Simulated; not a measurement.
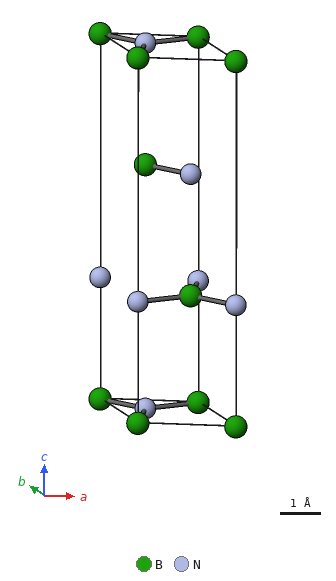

Phonons of solid BN relaxed at 1 GPa, space group R3m (No. 160), at the zone centre. Style: ball-and-stick. Shown: the conventional cell (3 times the calculation's cell), slightly off an axis. Lengths and directions refer to the drawn axes.

Level of theory: DFT PBE+D3(BJ), scalar-relativistic, plane waves, PAW. (plane-wave cutoff 420 eV; k-point mesh 12 × 12 × 12; occupations fixed; target pressure 1 GPa; no spin polarisation)

Frequencies are those without the non-analytic (LO–TO) term.

List the optical modes.

Answer. The calculation's cell holds 2 atoms, so there are 3 optical modes, in 2 levels. The optical modes span A₁ + E. No level is unstable.

| level | symmetry | frequency (cm⁻¹) | activity |
| --- | --- | --- | --- |
| 1 | A₁ | 742 | infrared- and Raman-active |
| 2 | E | 1361 | infrared- and Raman-active |

The modes drawn as arrows (one member of each degenerate set):

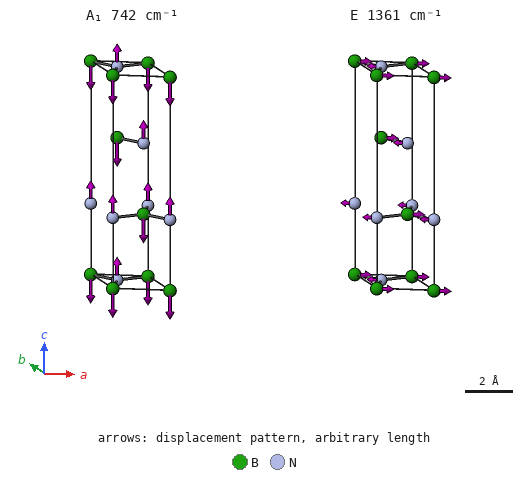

Time and hardware: the PBE+D3(BJ) phonon run behind this took 57 s of wall time on one thread of Intel Xeon Platinum 8488C (Sapphire Rapids), with a peak memory of 0.7 GiB. The host was shared, so the time is rough. The program was a development build.
